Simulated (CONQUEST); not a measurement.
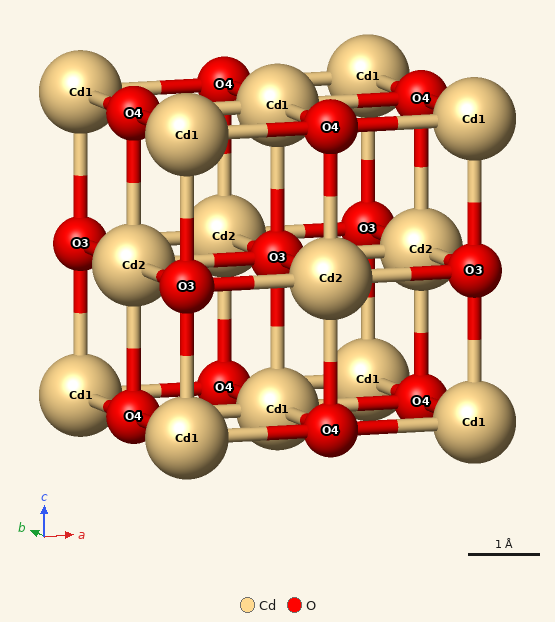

Figure 1. The input geometry (ball-and-stick view of the cell 2 times as large as that of the calculation, set on its symmetry axes, seen slightly off an axis; atoms are numbered from 1 in the order of the input).

# Band-structure run, with input and output: CdO

- system: CdO (Fm-3m, 4 atoms in the cell)
- method: Kohn-Sham DFT of a periodic cell, PBE, PseudoDojo NC PBE, no spin polarisation (CONQUEST 1.3)

The structure derives from an entry of the Crystallography Open Database. The geometry was changed: volume scaled by 0.8.

Log:
```
Simulation cell dimensions:     5.8289 a0 x     5.8289 a0 x     8.2433 a0

      Atomic coordinates (a0)
         Atom         X         Y         Z  Species
            1    0.0000    0.0000    0.0000        1
            2    2.9144    2.9144    4.1216        1
            3    0.0000    0.0000    4.1216        2
            4    2.9144    2.9144    0.0000        2
    Using
        This calculation includes non-local pseudopotentials,
         with a maximum core radius of      6.68472097

    Job title: CdO
    Job to be run: static calculation

    Ground state search:
      Support functions represented with PAO basis
      1:1 PAO to SF mapping
      Non-spin-polarised electrons
      Solving for the K matrix using diagonalisation
      Using Fermi-Dirac smearing

    Integration grid size:     32 x   32 x   48

    Integration grid spacing:  0.182 a0 x 0.182 a0 x 0.172 a0

    Number of species:  2
    --------------------------------------------------------
    |   #  mass (au)  Charge (e)  SF Rad (a0)  NSF  Label  |
    --------------------------------------------------------
    |   1    112.410      20.000        6.922   16  Cd     |
    |   2     16.000       6.000        5.100    8  O      |
    --------------------------------------------------------

    The functional used will be GGA PBE96

           radial cut-off to be used is taken to be max PAO cut-off radius for this species:    6.684721

           greatest ang. mom. for making density from PAOs:  2

           radial cut-off to be used is taken to be max PAO cut-off radius for this species:    4.914330

           greatest ang. mom. for making density from PAOs:  1
    Minimum blocs/proc is      768. Maximum blocs/proc is      768
    set_atom_dens: In set_atomic_density, electrons :      52.000000000000
 matrix_size & matrix_size_padH =           48          48

    Screened ion int: energy:    -316.916923254425 Ha

          Harris-Foulkes Energy            :      -383.588004834381195 Ha
          GroundState Energy (E-(1/2)TS)   :      -383.588086843772203 Ha
          Free Energy (E-TS)               :      -383.588168853163268 Ha
          DFT Total Energy                 :      -383.822093243170684 Ha
          Total number of electrons        :        52.000008669743693
      | Number of electrons      =        52.000009
      |* band energy as 2Tr[K.H] =       -61.125052358722435 Ha
      |  screened ion-ion energy =      -316.916923254424603 Ha
      |  Ha correction           =        -0.413280475622343 Ha
      |  XC correction           =        -5.132748745611788 Ha
      | GS Energy as E-(1/2)TS   =      -383.588086843772203 Ha
      | Free Energy as E-TS      =      -383.588168853163268 Ha
      |* Harris-Foulkes energy   =      -383.588004834381195 Ha
      |* DFT total energy        =      -383.822093243170684 Ha
      |  estimated accuracy      =         0.234088408789489 Ha
    get_E_and_F: Change in energy during last step of electronic optimisation:  0.00000E+00

    BIBLIOGRAPHY: Please consider citing the following references in the conquest.bib file

    CONQUEST:         Bowler2002pt, Miyazaki2004, Nakata2020
    Basis:            Bowler2019
    DM:               Bowler:2006xr
    Pseudopotentials: Hamann2013, Bowler2019
    XC functional:    Perdew1996
```

File coords.dat:
```
    5.8288915706     0.0000000000     0.0000000000
    0.0000000000     5.8288915706     0.0000000000
    0.0000000000     0.0000000000     8.2432975119
4
  0.0000000000   0.0000000000   0.0000000000 1 T T T
  2.9144457853   2.9144457853   4.1216487560 1 T T T
  0.0000000000   0.0000000000   4.1216487560 2 T T T
  2.9144457853   2.9144457853   0.0000000000 2 T T T
```

The run was set up as follows.

Input file:
```
IO.Title CdO
IO.Coordinates coords.dat
IO.FractionalAtomicCoords F
IO.Iprint 2
IO.Iprint_init 1
General.NumberOfSpecies 2
General.PseudopotentialType hamann
AtomMove.TypeOfRun static
AtomMove.FullStress T
Grid.GridCutoff 120
DM.SolutionMethod diagon
Diag.MPMesh F
Diag.kT 0.00099223
minE.SCTolerance 1e-6
SC.MaxIters 100
SC.LinearMixingFactor 0.2
minE.SelfConsistent F
General.LoadRho T
Diag.KspaceLines T
Diag.NumKptLines 9
Diag.NumKpts 10
IO.writeDOS T
%block ChemicalSpeciesLabel
1 112.410 Cd
2 16.000 O
%endblock
%block Diag.KpointLines
0.000000 0.000000 0.000000
0.000000 0.500000 0.000000
0.000000 0.500000 0.000000
0.500000 0.500000 0.000000
0.500000 0.500000 0.000000
0.000000 0.000000 0.000000
0.000000 0.000000 0.000000
0.000000 0.000000 0.500000
0.000000 0.000000 0.500000
0.000000 0.500000 0.500000
0.000000 0.500000 0.500000
0.500000 0.500000 0.500000
0.500000 0.500000 0.500000
0.000000 0.000000 0.500000
0.000000 0.500000 0.000000
0.000000 0.500000 0.500000
0.500000 0.500000 0.000000
0.500000 0.500000 0.500000
%endblock
```

Launch command:
```bash
Conquest (self-consistent run, then this one in the same folder)
```

Key numbers:

- outcome: converged
- space group (tolerance 0.01 Å): Fm-3m (225)
- electrons treated: 52
- Fermi energy of the self-consistent step: −4.710 eV
- gap on the band path: 0.00 eV
- hardware: 1 thread of Intel Xeon (Granite Rapids), 128 GiB of memory available, shared host
- wall time: 4.9 s
- peak memory: 0.24 GiB

Settings chosen away from the usual ones: SC.LinearMixingFactor set to 0.2. Points of doubt noted for this run: small atomic basis.
